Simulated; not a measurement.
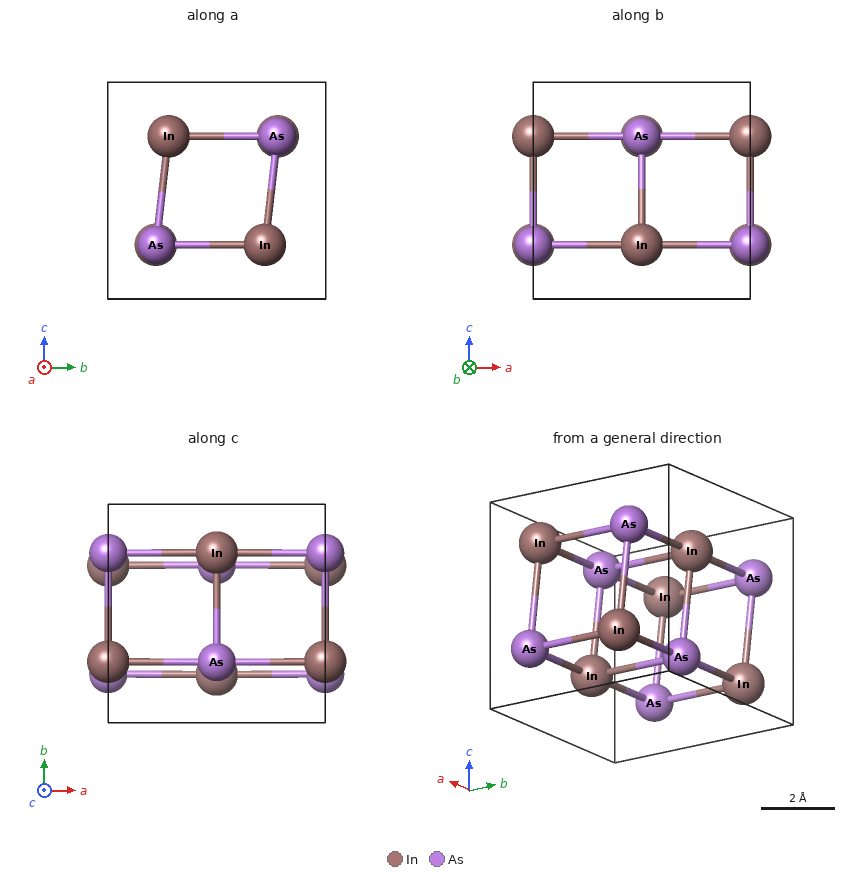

Ball-and-stick representation of a periodic structure, projected along the a axis, along the b axis, along the c axis and from a general direction. One conventional unit cell is outlined, and atoms on its boundary appear in each equivalent place.

The cell is given by a = 6.019 Å, b = 6.055 Å, c = 6.019 Å, α = 90.00°, β = 90.00°, γ = 90.00°.

**Determine the stoichiometry.**

InAs. The cell holds 4 In, 4 As, counting shared atoms by their share.

**Lattice type?**

Base-centred orthorhombic.

**Space group?**

Cmcm (No. 63), with In on 4c and As on 4c.

**Is the bonded network molecular, chain-like, layered or three-dimensional?**

The bonds build a three-dimensional framework.

The model was built from a structure listed in the Materials Project, with elements exchanged, so it need not be a known form of the compound. The cell was then strained or its atoms displaced on purpose. A calculation with the program used it as input.

At this level of theory the cell isn't at rest (stretched, at -6 GPa), so its distances can differ from those at equilibrium, the more so the softer the solid.

Cost: the PBE single point behind this (4 atoms in its input) needed 38 s of wall time on one thread (processor not recorded). The program was a development build.
